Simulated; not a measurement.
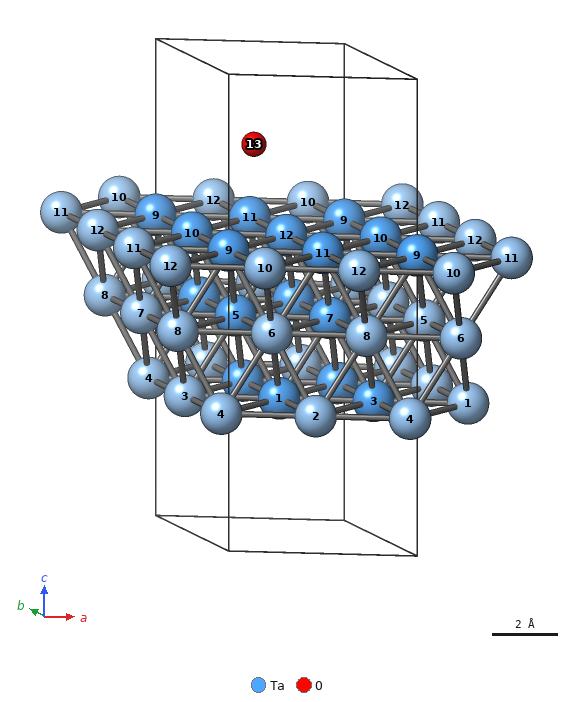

**Figure 1.** The input geometry (ball-and-stick view of the cell of the calculation, with the vacuum cut short, seen slightly off an axis; neighbours outside the cell are drawn fainter; atoms are numbered from 1 in the order of the input). An atom can appear more than once, as a periodic image.

**Run report: Ta$_{12}$O, single-point calculation (part 1 of 2)**

Ta$_{12}$O (slab, 13 atoms in the cell), computed with DFT PBE+D3(BJ), scalar-relativistic, plane waves, PAW, PAW set soft_1, no spin polarisation.

The structure derives from an entry of the Crystallography Open Database. Figures and captions count atoms from 1; the log counts them from 0 in places.

**What the program printed**
```
Engine: dft, aarch64-unknown-linux-gnu
Pseudopotentials: kind: paw
Pseudopotential: Ta, paw, valence charge 13, recommended cutoff 420 eV (normal), [file]
Pseudopotential: O, paw, valence charge 6, recommended cutoff 420 eV (normal), [file]
Functional definition: PBE
  parameter kappa = 0.804
  parameter beta = 0.06672455060314922
  exchange = pbe_x(kappa = kappa, mu = beta*pi^2/3)
  correlation = pbe_c(beta = beta)
Crystal: 13 atoms, lattice volume = 670.168 Å³
Basis set: ecut = 420 eV, 13081 PW (Γ), exchange–correlation on 80×80×300 points (8 copies of the dense FFT grid, shifted against one another)
Bands: 98, of which v1, the nominal top of the filled ones, is band 81 counted from 1 (80 counted from 0)
Symmetry: 2 space group operations
Space group: Cm (ITA 8), of the structure as read, at distance tolerance 8.8e-5 Å
k-points: 13 of 36 (time reversal used)
Non-local potential: Ta, projectors of the file, l = 0: 3, l = 1: 2, l = 2: 2, l = 3: 1
Non-local potential: O, projectors of the file, l = 0: 2, l = 1: 2, l = 2: 1
PAW form: soft (Blöchl's): semilocal exchange-correlation on the pseudo side does not see the compensation charge
PAW one-centre angular grid: Ta, 590 points (default); XC on 64 Gauss nodes
PAW one-centre angular grid: O, 110 points (default); XC on 64 Gauss nodes
Initial density: superposition of atomic densities (neutral atoms: chi_scale 0, normalization atom)
Initial wavefunctions: pseudopotential atomic-orbital guess
Functional: x = pbe(κ = 0.804, μ = 0.2195149727645171), c = pbe(β = 0.06672455060314922)
SCF iter   1: F=—  HF=-119763.518036 eV  |F-HF|=—  |Δ(HF+E_count)|=         —  Δρ=5.89e-2  dr2=8.59e1  ethr=3.10e-3  p=-0.000 e·Å  D=-5.14e-7 V/Å  ΔV_dip=0.00 eV  dr2_dipole=1.61e1  V_vac-E_F(+/−)=7.12/7.12 eV  ⟨swp⟩=8.7  Hψ=5919  notcnv=0
efield: sawtooth ramp at fractional position 0.8444 (placed from the atoms, in the widest stretch of the axis that holds none; the zero of the levels goes with the place), width 0.0400; the density the first Hamiltonian is built on has a dipole p = -0.000 e·Å; the dipole correction subtracts the counter field D = -5.14e-7 V/Å, which shifts the + side's vacuum level by +0.00 eV against the − side's; the planar-averaged density in the ramp window peaks in size at 4.5e-6 e/Å³
preconditioner: auto → LDOS  [metal: Δε(μ)=0.008 eV  Ē_g=4.033 eV  σ=0.100 eV  W_gap=0.05  n_scr=110 (ndim 8)  ℏωp=11.7 eV  f_vac=0.547  D(μ)=9.34/eV (n_scr^D=52)  β→1.0]
SCF iter   2: F=—  HF=-119858.375771 eV  |F-HF|=—  |Δ(HF+E_count)|=    9.49e1  Δρ=1.84e-1  dr2=7.38e2  ethr=3.10e-3  p=-2.527 e·Å  D=-6.82e-1 V/Å  ΔV_dip=15.10 eV  dr2_dipole=3.09e2  V_vac-E_F(+/−)=17.16/2.06 eV  ⟨swp⟩=6.9  Hψ=3867  notcnv=0  defer=58  recentre
SCF iter   3: F=—  HF=-119757.929011 eV  |F-HF|=—  |Δ(HF+E_count)|=    1.00e2  Δρ=4.39e-2  dr2=3.99e1  ethr=3.10e-3  p=-0.031 e·Å  D=-8.43e-3 V/Å  ΔV_dip=0.19 eV  dr2_dipole=1.69e1  V_vac-E_F(+/−)=5.97/5.79 eV  ⟨swp⟩=4.0  Hψ=2970  notcnv=0  defer=81
SCF iter   4: F=—  HF=-119759.510396 eV  |F-HF|=—  |Δ(HF+E_count)|=    1.58e0  Δρ=1.04e-1  dr2=2.41e2  ethr=3.10e-3  p=-0.550 e·Å  D=-1.49e-1 V/Å  ΔV_dip=3.29 eV  dr2_dipole=8.63e1  V_vac-E_F(+/−)=7.96/4.68 eV  ⟨swp⟩=3.8  Hψ=2153  notcnv=0  defer=78  recentre
SCF iter   5: F=—  HF=-119765.352333 eV  |F-HF|=—  |Δ(HF+E_count)|=    5.84e0  Δρ=5.97e-2  dr2=7.36e1  ethr=3.10e-3  p=0.228 e·Å  D=6.15e-2 V/Å  ΔV_dip=-1.36 eV  dr2_dipole=2.84e1  V_vac-E_F(+/−)=3.70/5.07 eV  ⟨swp⟩=3.8  Hψ=2707  notcnv=0  defer=57
SCF iter   6: F=—  HF=-119777.647515 eV  |F-HF|=—  |Δ(HF+E_count)|=    1.23e1  Δρ=7.46e-2  dr2=1.26e2  ethr=3.10e-3  p=0.733 e·Å  D=1.98e-1 V/Å  ΔV_dip=-4.38 eV  dr2_dipole=5.81e1  V_vac-E_F(+/−)=0.68/5.06 eV  ⟨swp⟩=7.1  Hψ=3005  notcnv=2  defer=68
SCF iter   7: F=—  HF=-119784.372608 eV  |F-HF|=—  |Δ(HF+E_count)|=    6.73e0  Δρ=8.16e-2  dr2=2.10e2  ethr=3.10e-3  p=0.923 e·Å  D=2.49e-1 V/Å  ΔV_dip=-5.51 eV  dr2_dipole=1.43e2  V_vac-E_F(+/−)=-0.42/5.09 eV  ⟨swp⟩=10.0  Hψ=4295  notcnv=0  defer=58
SCF iter   8: F=—  HF=-119764.943922 eV  |F-HF|=—  |Δ(HF+E_count)|=    1.94e1  Δρ=5.77e-2  dr2=6.83e1  ethr=3.10e-3  p=0.182 e·Å  D=4.91e-2 V/Å  ΔV_dip=-1.09 eV  dr2_dipole=2.53e1  V_vac-E_F(+/−)=3.84/4.93 eV  ⟨swp⟩=5.4  Hψ=3794  notcnv=0  defer=56
SCF iter   9: F=—  HF=-119758.498820 eV  |F-HF|=—  |Δ(HF+E_count)|=    6.45e0  Δρ=4.05e-2  dr2=3.97e1  ethr=3.10e-3  p=-0.128 e·Å  D=-3.44e-2 V/Å  ΔV_dip=0.76 eV  dr2_dipole=1.11e1  V_vac-E_F(+/−)=5.54/4.78 eV  ⟨swp⟩=2.8  Hψ=1927  notcnv=0  defer=66
SCF iter  10: F=—  HF=-119760.111251 eV  |F-HF|=—  |Δ(HF+E_count)|=    1.61e0  Δρ=4.49e-2  dr2=4.62e1  ethr=3.10e-3  p=-0.022 e·Å  D=-6.05e-3 V/Å  ΔV_dip=0.13 eV  dr2_dipole=1.49e1  V_vac-E_F(+/−)=4.97/4.83 eV  ⟨swp⟩=2.1  Hψ=1585  notcnv=0  defer=55
SCF iter  11: F=—  HF=-119759.624316 eV  |F-HF|=—  |Δ(HF+E_count)|=   4.87e-1  Δρ=4.39e-2  dr2=4.44e1  ethr=3.10e-3  p=-0.058 e·Å  D=-1.56e-2 V/Å  ΔV_dip=0.34 eV  dr2_dipole=1.40e1  V_vac-E_F(+/−)=5.18/4.83 eV  ⟨swp⟩=1.0  Hψ=1469  notcnv=0  defer=55
SCF iter  12: F=—  HF=-119758.032143 eV  |F-HF|=—  |Δ(HF+E_count)|=    1.59e0  Δρ=3.89e-2  dr2=3.74e1  ethr=3.10e-3  p=-0.255 e·Å  D=-6.89e-2 V/Å  ΔV_dip=1.52 eV  dr2_dipole=8.71e0  V_vac-E_F(+/−)=6.22/4.70 eV  ⟨swp⟩=2.0  Hψ=1254  notcnv=0  defer=55
SCF iter  13: F=—  HF=-119755.533218 eV  |F-HF|=—  |Δ(HF+E_count)|=    2.50e0  Δρ=2.66e-2  dr2=2.38e1  ethr=3.10e-3  p=-0.350 e·Å  D=-9.44e-2 V/Å  ΔV_dip=2.09 eV  dr2_dipole=5.14e0  V_vac-E_F(+/−)=6.81/4.73 eV  ⟨swp⟩=2.8  Hψ=2185  notcnv=0  defer=64
SCF iter  14: F=—  HF=-119764.847012 eV  |F-HF|=—  |Δ(HF+E_count)|=    9.31e0  Δρ=1.12e-1  dr2=2.59e2  ethr=3.10e-3  p=-0.437 e·Å  D=-1.18e-1 V/Å  ΔV_dip=2.61 eV  dr2_dipole=8.40e1  V_vac-E_F(+/−)=7.41/4.80 eV  ⟨swp⟩=6.2  Hψ=3007  notcnv=0  defer=64  recentre
SCF iter  15: F=—  HF=-119757.549535 eV  |F-HF|=—  |Δ(HF+E_count)|=    7.30e0  Δρ=3.73e-2  dr2=3.67e1  ethr=3.10e-3  p=-0.087 e·Å  D=-2.34e-2 V/Å  ΔV_dip=0.52 eV  dr2_dipole=1.28e1  V_vac-E_F(+/−)=5.44/4.92 eV  ⟨swp⟩=3.8  Hψ=2961  notcnv=0  defer=50
SCF iter  16: F=—  HF=-119757.662064 eV  |F-HF|=—  |Δ(HF+E_count)|=   1.13e-1  Δρ=3.76e-2  dr2=3.75e1  ethr=3.10e-3  p=-0.057 e·Å  D=-1.54e-2 V/Å  ΔV_dip=0.34 eV  dr2_dipole=1.32e1  V_vac-E_F(+/−)=5.25/4.91 eV  ⟨swp⟩=1.0  Hψ=1316  notcnv=0  defer=50
SCF iter  17: F=—  HF=-119757.319210 eV  |F-HF|=—  |Δ(HF+E_count)|=   3.43e-1  Δρ=3.65e-2  dr2=3.59e1  ethr=3.10e-3  p=-0.074 e·Å  D=-2.01e-2 V/Å  ΔV_dip=0.44 eV  dr2_dipole=1.26e1  V_vac-E_F(+/−)=5.35/4.90 eV  ⟨swp⟩=1.0  Hψ=1214  notcnv=0  defer=50
SCF iter  18: F=—  HF=-119756.867293 eV  |F-HF|=—  |Δ(HF+E_count)|=   4.52e-1  Δρ=3.55e-2  dr2=3.35e1  ethr=3.10e-3  p=-0.098 e·Å  D=-2.65e-2 V/Å  ΔV_dip=0.59 eV  dr2_dipole=1.15e1  V_vac-E_F(+/−)=5.49/4.90 eV  ⟨swp⟩=1.0  Hψ=1469  notcnv=0  defer=50
SCF iter  19: F=—  HF=-119757.143014 eV  |F-HF|=—  |Δ(HF+E_count)|=   2.76e-1  Δρ=3.62e-2  dr2=3.47e1  ethr=3.10e-3  p=-0.084 e·Å  D=-2.26e-2 V/Å  ΔV_dip=0.50 eV  dr2_dipole=1.20e1  V_vac-E_F(+/−)=5.40/4.90 eV  ⟨swp⟩=1.0  Hψ=1200  notcnv=0  defer=50
SCF iter  20: F=—  HF=-119757.236768 eV  |F-HF|=—  |Δ(HF+E_count)|=   9.38e-2  Δρ=3.61e-2  dr2=3.54e1  ethr=3.10e-3  p=-0.083 e·Å  D=-2.23e-2 V/Å  ΔV_dip=0.49 eV  dr2_dipole=1.24e1  V_vac-E_F(+/−)=5.40/4.90 eV  ⟨swp⟩=1.1  Hψ=1432  notcnv=0  defer=50
SCF iter  21: F=—  HF=-119757.105411 eV  |F-HF|=—  |Δ(HF+E_count)|=   1.31e-1  Δρ=3.64e-2  dr2=3.40e1  ethr=3.10e-3  p=-0.085 e·Å  D=-2.31e-2 V/Å  ΔV_dip=0.51 eV  dr2_dipole=1.14e1  V_vac-E_F(+/−)=5.38/4.87 eV  ⟨swp⟩=1.2  Hψ=1291  notcnv=0  defer=50
SCF iter  22: F=—  HF=-119756.798266 eV  |F-HF|=—  |Δ(HF+E_count)|=   3.07e-1  Δρ=3.57e-2  dr2=3.20e1  ethr=3.10e-3  p=-0.131 e·Å  D=-3.54e-2 V/Å  ΔV_dip=0.78 eV  dr2_dipole=9.98e0  V_vac-E_F(+/−)=5.61/4.83 eV  ⟨swp⟩=1.0  Hψ=1212  notcnv=0  defer=50
SCF iter  23: F=—  HF=-119756.339050 eV  |F-HF|=—  |Δ(HF+E_count)|=   4.59e-1  Δρ=3.41e-2  dr2=2.86e1  ethr=3.10e-3  p=-0.170 e·Å  D=-4.59e-2 V/Å  ΔV_dip=1.01 eV  dr2_dipole=7.94e0  V_vac-E_F(+/−)=5.84/4.82 eV  ⟨swp⟩=1.1  Hψ=1470  notcnv=0  defer=50
SCF iter  24: F=—  HF=-119754.626319 eV  |F-HF|=—  |Δ(HF+E_count)|=    1.71e0  Δρ=2.10e-2  dr2=1.33e1  ethr=3.10e-3  p=-0.334 e·Å  D=-9.02e-2 V/Å  ΔV_dip=2.00 eV  dr2_dipole=1.96e0  V_vac-E_F(+/−)=6.71/4.71 eV  ⟨swp⟩=2.1  Hψ=1486  notcnv=0  defer=50
SCF iter  25: F=—  HF=-119760.027485 eV  |F-HF|=—  |Δ(HF+E_count)|=    5.40e0  Δρ=1.04e-1  dr2=2.58e2  ethr=3.10e-3  p=-0.488 e·Å  D=-1.32e-1 V/Å  ΔV_dip=2.91 eV  dr2_dipole=9.64e1  V_vac-E_F(+/−)=7.14/4.23 eV  ⟨swp⟩=4.3  Hψ=2329  notcnv=0  defer=65  recentre
SCF iter  26: F=—  HF=-119756.556894 eV  |F-HF|=—  |Δ(HF+E_count)|=    3.47e0  Δρ=3.54e-2  dr2=3.26e1  ethr=3.10e-3  p=-0.094 e·Å  D=-2.54e-2 V/Å  ΔV_dip=0.56 eV  dr2_dipole=1.14e1  V_vac-E_F(+/−)=5.39/4.82 eV  ⟨swp⟩=4.8  Hψ=3846  notcnv=0  defer=46
SCF iter  27: F=—  HF=-119757.672943 eV  |F-HF|=—  |Δ(HF+E_count)|=    1.12e0  Δρ=3.91e-2  dr2=3.80e1  ethr=3.10e-3  p=-0.122 e·Å  D=-3.29e-2 V/Å  ΔV_dip=0.73 eV  dr2_dipole=1.23e1  V_vac-E_F(+/−)=5.45/4.72 eV  ⟨swp⟩=1.2  Hψ=1281  notcnv=0  defer=45
SCF iter  28: F=—  HF=-119757.758449 eV  |F-HF|=—  |Δ(HF+E_count)|=   8.55e-2  Δρ=3.88e-2  dr2=3.81e1  ethr=3.10e-3  p=-0.101 e·Å  D=-2.74e-2 V/Å  ΔV_dip=0.61 eV  dr2_dipole=1.24e1  V_vac-E_F(+/−)=5.33/4.72 eV  ⟨swp⟩=1.0  Hψ=1432  notcnv=0  defer=46
SCF iter  29: F=—  HF=-119757.503614 eV  |F-HF|=—  |Δ(HF+E_count)|=   2.55e-1  Δρ=3.87e-2  dr2=3.76e1  ethr=3.10e-3  p=-0.131 e·Å  D=-3.55e-2 V/Å  ΔV_dip=0.79 eV  dr2_dipole=1.22e1  V_vac-E_F(+/−)=5.52/4.73 eV  ⟨swp⟩=1.0  Hψ=1212  notcnv=0  defer=46
SCF iter  30: F=—  HF=-119756.986339 eV  |F-HF|=—  |Δ(HF+E_count)|=   5.17e-1  Δρ=3.72e-2  dr2=3.46e1  ethr=3.10e-3  p=-0.172 e·Å  D=-4.65e-2 V/Å  ΔV_dip=1.03 eV  dr2_dipole=1.07e1  V_vac-E_F(+/−)=5.72/4.69 eV  ⟨swp⟩=1.0  Hψ=1431  notcnv=0  defer=45
SCF iter  31: F=—  HF=-119758.327090 eV  |F-HF|=—  |Δ(HF+E_count)|=    1.34e0  Δρ=4.05e-2  dr2=4.03e1  ethr=3.10e-3  p=-0.074 e·Å  D=-2.00e-2 V/Å  ΔV_dip=0.44 eV  dr2_dipole=1.30e1  V_vac-E_F(+/−)=5.17/4.73 eV  ⟨swp⟩=1.3  Hψ=1254  notcnv=0  defer=45
SCF iter  32: F=—  HF=-119757.725056 eV  |F-HF|=—  |Δ(HF+E_count)|=   6.02e-1  Δρ=3.93e-2  dr2=3.82e1  ethr=6.17e-7  p=-0.104 e·Å  D=-2.82e-2 V/Å  ΔV_dip=0.62 eV  dr2_dipole=1.24e1  V_vac-E_F(+/−)=5.35/4.73 eV  ⟨swp⟩=14.8  Hψ=9231  notcnv=0
Mixer restart at iter 32: flushing history
iteration 32: the SCF's residuals had fallen too slowly under its mixing. It goes on by minimising its free energy, and can end on another state than longer mixing would; under `scf.algorithm: density_mixing` no SCF does so, but by `scf.convergence.dm_fallback`
SCF iter  33: F=—  HF=-119755.596820 eV  |F-HF|=—  |Δ(HF+E_count)|=    2.13e0  Δρ=8.41e-2  dr2=1.46e2  ethr=6.17e-7  p=-0.533 e·Å  D=-1.44e-1 V/Å  ΔV_dip=3.18 eV  dr2_dipole=2.48e1  V_vac-E_F(+/−)=7.93/4.74 eV  ⟨swp⟩=17.5  Hψ=15068  notcnv=0
SCF iter  34: F=—  HF=-119754.177190 eV  |F-HF|=—  |Δ(HF+E_count)|=    1.42e0  Δρ=4.23e-3  dr2=1.72e0  ethr=6.17e-7  p=-0.534 e·Å  D=-1.44e-1 V/Å  ΔV_dip=3.19 eV  dr2_dipole=3.14e-1  V_vac-E_F(+/−)=7.80/4.61 eV  ⟨swp⟩=14.5  Hψ=9375  notcnv=0
SCF iter  35: F=—  HF=-119754.132265 eV  |F-HF|=—  |Δ(HF+E_count)|=   4.49e-2  Δρ=7.99e-4  dr2=5.10e-2  ethr=6.17e-7  p=-0.524 e·Å  D=-1.41e-1 V/Å  ΔV_dip=3.13 eV  dr2_dipole=2.52e-2  V_vac-E_F(+/−)=7.81/4.68 eV  ⟨swp⟩=11.5  Hψ=8433  notcnv=0
SCF iter  36: F=—  HF=-119754.131184 eV  |F-HF|=—  |Δ(HF+E_count)|=   1.08e-3  Δρ=2.42e-4  dr2=1.70e-3  ethr=6.17e-7  p=-0.532 e·Å  D=-1.44e-1 V/Å  ΔV_dip=3.18 eV  dr2_dipole=2.51e-4  V_vac-E_F(+/−)=7.82/4.65 eV  ⟨swp⟩=8.3  Hψ=6490  notcnv=0
SCF iter  37: F=—  HF=-119754.131004 eV  |F-HF|=—  |Δ(HF+E_count)|=   1.79e-4  Δρ=6.77e-5  dr2=2.05e-4  ethr=6.17e-7  p=-0.529 e·Å  D=-1.43e-1 V/Å  ΔV_dip=3.16 eV  dr2_dipole=4.15e-5  V_vac-E_F(+/−)=7.82/4.66 eV  ⟨swp⟩=7.0  Hψ=4832  notcnv=0
SCF iter  38: F=—  HF=-119754.130992 eV  |F-HF|=—  |Δ(HF+E_count)|=   1.21e-5  Δρ=1.58e-5  dr2=7.87e-6  ethr=1.27e-7  p=-0.529 e·Å  D=-1.43e-1 V/Å  ΔV_dip=3.16 eV  dr2_dipole=1.01e-6  V_vac-E_F(+/−)=7.82/4.66 eV  ⟨swp⟩=5.0  Hψ=3217  notcnv=0
SCF iter  39: F=—  HF=-119754.130992 eV  |F-HF|=—  |Δ(HF+E_count)|=   8.48e-7  Δρ=8.61e-6  dr2=2.38e-6  ethr=4.86e-9  p=-0.529 e·Å  D=-1.43e-1 V/Å  ΔV_dip=3.16 eV  dr2_dipole=1.01e-6  V_vac-E_F(+/−)=7.82/4.66 eV  ⟨swp⟩=1.5  Hψ=2705  notcnv=0
SCF iter  40: F=—  HF=-119754.130991 eV  |F-HF|=—  |Δ(HF+E_count)|=   6.30e-8  Δρ=1.21e-6  dr2=3.41e-8  ethr=6.17e-11  p=-0.529 e·Å  D=-1.43e-1 V/Å  ΔV_dip=3.16 eV  dr2_dipole=1.63e-9  V_vac-E_F(+/−)=7.82/4.66 eV  ⟨swp⟩=5.1  Hψ=4824  notcnv=0
SCF iter  41: F=-119754.130991 eV  HF=-119754.130991 eV  |F-HF|=1.47e-8  |Δ(HF+E_count)|=   3.83e-9  Δρ=5.03e-7  dr2=1.13e-8  ethr=2.11e-11  p=-0.529 e·Å  D=-1.43e-1 V/Å  ΔV_dip=3.16 eV  dr2_dipole=3.92e-9  V_vac-E_F(+/−)=7.82/4.66 eV  ⟨swp⟩=3.1  Hψ=3909  notcnv=0
SCF iter  42: F=-119754.130991 eV  HF=-119754.130991 eV  |F-HF|=1.48e-8  |Δ(HF+E_count)|=  2.91e-11  Δρ=5.05e-7  dr2=1.14e-8  ethr=6.98e-12  p=-0.529 e·Å  D=-1.43e-1 V/Å  ΔV_dip=3.16 eV  dr2_dipole=3.93e-9  V_vac-E_F(+/−)=7.82/4.66 eV  ⟨swp⟩=3.0  Hψ=3848  notcnv=0
SCF 1 converged in 42 iterations: F = -119754.130991 eV  dr2 = 1.14e-8
  greatest PAW one-centre occupation: 0.999 electrons in one spin orbital (limit 2), on the Ta atom at site 7 (counted from 0), in its partial waves of l = 0
```

Cost: the PBE+D3(BJ) single point behind this (13 atoms in its input) took 19 min of wall time on 2 threads of Arm Neoverse N1, with a peak memory of 2.1 GiB. Command: `dft run input.yaml --threads 2 --pin off --max-ram 6144MiB --backend cpu --events-out ev --progress --plain --runs-dir out`. The host was shared, and the program was a development build.
